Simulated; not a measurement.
Sb2Au: several calculations on one system

**1. Relaxation**

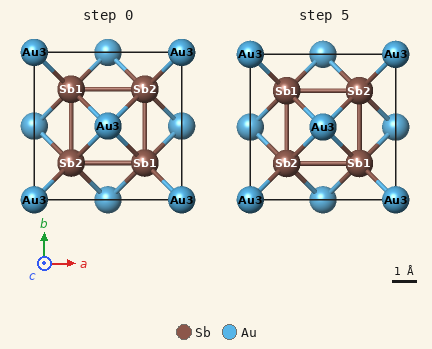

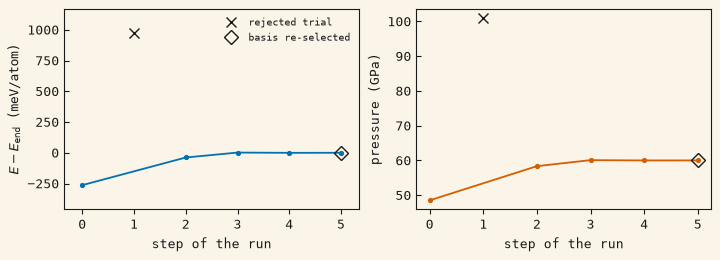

First and last geometry of a relaxation of a crystal of Sb₂Au (set up in Fm-3m), with the history of the run. The picture is a ball-and-stick view of the conventional cell (4 times the calculation's cell), seen along the c axis. Lengths and directions refer to the drawn axes.

Case: relaxed at 60 GPa.

All numbers below come from DFT PBE, scalar-relativistic, plane waves, PAW. Settings: plane-wave cutoff 420 eV; k-point mesh 12 × 12 × 12; occupations gaussian; smearing width 0.1 eV; target pressure 60 GPa; no spin polarisation; cell and atoms relaxed; force threshold 0.008 eV/Å; at most 50 steps.

Question: Read the history and describe the run.

Answer: It converged. The atoms keep their places relative to the cell (all moves are under 0.005 Å). The volume changes by −3.9 %, with a = b = c 6.196 → 6.113 Å (−1.3 %). Some distances before and after: Sb1–Sb2 3.098 → 3.057 Å, Sb1–Au3 2.683 → 2.647 Å. The space group stays Fm-3m (No. 225). The energy rises by 263 meV per atom in 3 accepted moves (5 points after the start). With the target pressure of 60 GPa, the enthalpy E + pV changes by −28.8 meV per atom. All forces vanish by symmetry, so only the cell relaxes. Pressure: 48.52 GPa at the start and 60.01 GPa at the end. The line search rejected the trial step at point 1 of the run, counted from 0. At 1 point the geometry stayed and the basis and grid were re-selected for the new cell (energy shift of 0.4 meV per atom at most each time). The run took about 28 core-seconds on a shared host.

| step | E − E(0), meV/atom | pressure, GPa | volume, Å³/atom | note |
| --- | --- | --- | --- | --- |
| 0 | 0.00 | 48.52 | 19.818 |  |
| 1 | 1236.52 | 101.03 | 17.058 | rejected |
| 2 | 224.83 | 58.36 | 19.141 |  |
| 3 | 264.81 | 60.09 | 19.033 |  |
| 4 | 262.67 | 60.00 | 19.038 |  |
| 5 | 263.09 | 60.01 | 19.038 | same geometry, new basis |

**2. Relaxation**

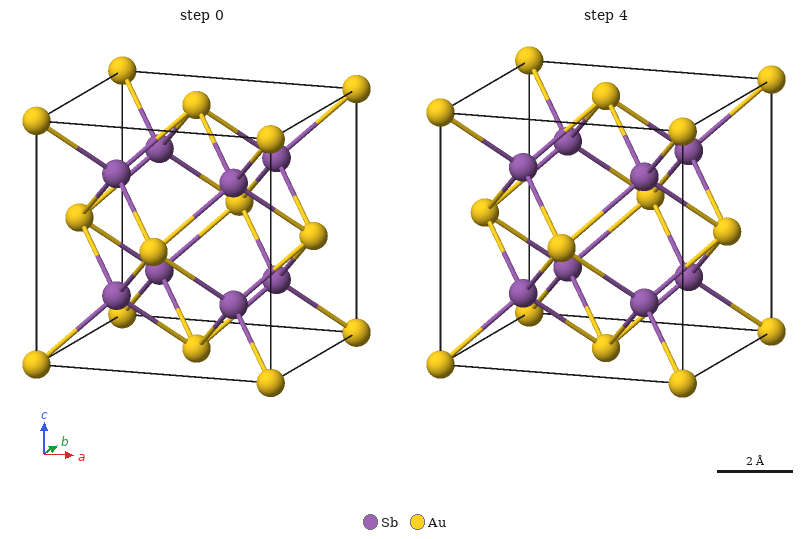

The structure of solid Sb$_{2}$Au (set up in Fm-3m) (coarse preliminary run) before (left) and after (right) a relaxation, at one scale.

The picture is a ball-and-stick view of the conventional cell (4 times the calculation's cell), seen slightly off an axis. Lengths and directions refer to the drawn axes.

Theory: DFT PBE, scalar-relativistic, plane waves, PAW. (plane-wave cutoff 420 eV; k-point mesh 6 × 6 × 6; occupations gaussian; smearing width 0.1 eV; no spin polarisation; cell and atoms relaxed; force threshold 0.05 eV/Å; at most 80 steps)

Question: What changed between the two?

Answer: No atom moves by more than 0.005 Å relative to the cell. The volume changes by +10.6 %, with a = b = c 6.656 → 6.884 Å (+3.4 %). Among the contacts that change: Au–Sb 2.882 → 2.981 Å. The space group stays Fm-3m (No. 225). After 3 accepted moves (4 points after the start) the energy has fallen by 69.6 meV per atom. All forces vanish by symmetry, so only the cell relaxes. The pressure goes from 9.37 to 0.03 GPa. At 1 point the geometry stayed and the basis and grid were re-selected for the new cell (energy shift of 0.5 meV per atom at most each time).

**3. A change**

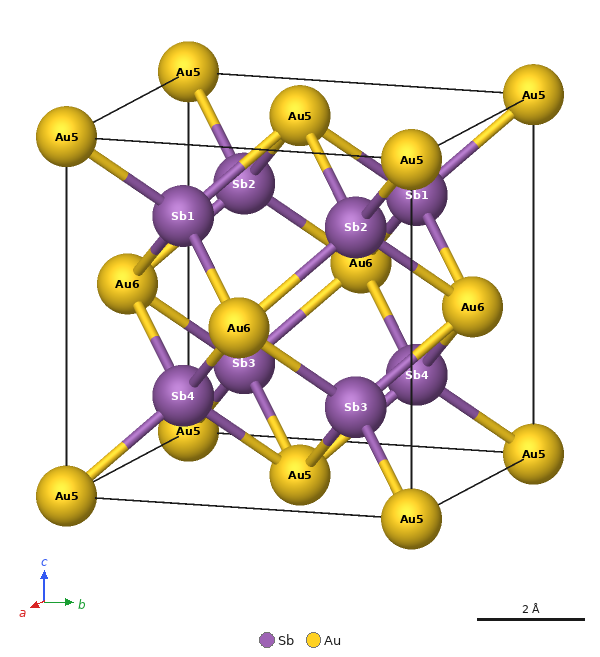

This is solid Sb$_{2}$Au (set up in Fm-3m). The picture is a ball-and-stick view of the conventional cell (2 times the calculation's cell), seen slightly off an axis. Lengths and directions refer to the drawn axes.

Level of theory: DFT PBE, scalar-relativistic, plane waves, PAW. Set-up: plane-wave cutoff 420 eV; k-point mesh 8 × 8 × 6; occupations gaussian; smearing width 0.1 eV; no spin polarisation.

Change: Uniaxial strain along c, +2.0 %, is applied. The a and b axes and the atoms are relaxed.

Question: What is the effect?

Answer: The energy rises by 1.2 meV per atom. The pressure goes from 0.0 to −0.2 GPa. The principal stresses (compression positive) are −0.7 GPa along c and none across it. The drawn cell changes as follows: a = b 6.881 → 6.824 Å (−0.8 %), c 6.881 → 7.019 Å (+2.0 %); the volume changes by +0.3 %. No atom moves by more than 0.005 Å relative to the cell. The space group (tolerance 0.01 Å) goes from Fm-3m (No. 225) to I4/mmm (No. 139).

Drawn alike, the variant:

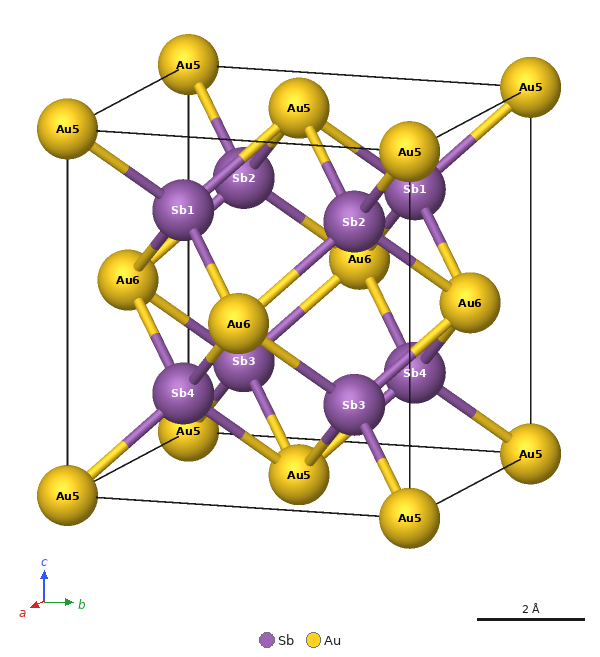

**4. Series**

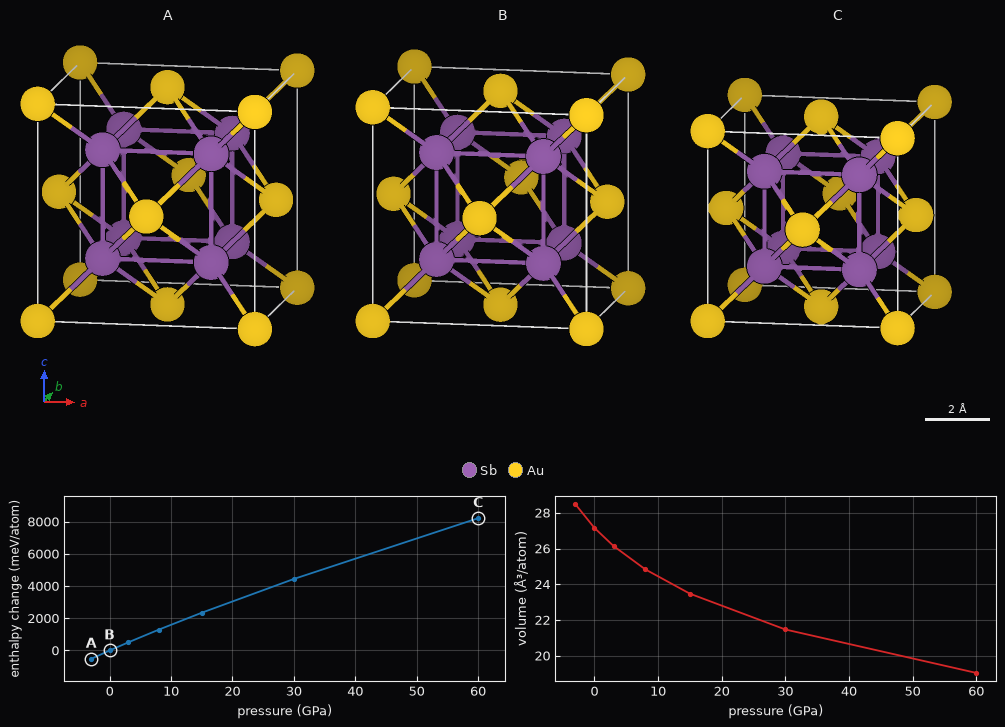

Members of a series of calculations on a crystal of Sb₂Au (set up in Fm-3m), marked on the first curve. A ball-and-stick model of the conventional cell (4 times the calculation's cell), seen slightly off an axis. Lengths and directions refer to the drawn axes.

Computed with DFT PBE, scalar-relativistic, plane waves, PAW. (plane-wave cutoff 420 eV; occupations gaussian; smearing width 0.1 eV; no spin polarisation) The k-mesh is chosen for each cell (10×10×10, 12×12×12).

Question: How does the crystal respond to pressure?

Answer: The structure is relaxed at several pressures. A (pressure −3.0 GPa): enthalpy change −520 meV/atom, volume 28.48 Å³ per atom. B (pressure 0.0 GPa): enthalpy change 0.0 meV/atom, volume 27.15 Å³ per atom. C (pressure 60.0 GPa): enthalpy change 8212 meV/atom, volume 19.04 Å³ per atom. The rest compares A with C. The drawn cell changes as follows: a = b = c 6.992 → 6.113 Å (−12.6 %); the volume changes by −33.2 %. Some distances before and after: Sb–Sb 3.496 → 3.057 Å, Au–Sb 3.027 → 2.647 Å.

Hardware used for the timed runs behind this: one thread of Arm Neoverse V1 (where recorded). Some machines were shared, and the program was a development build.
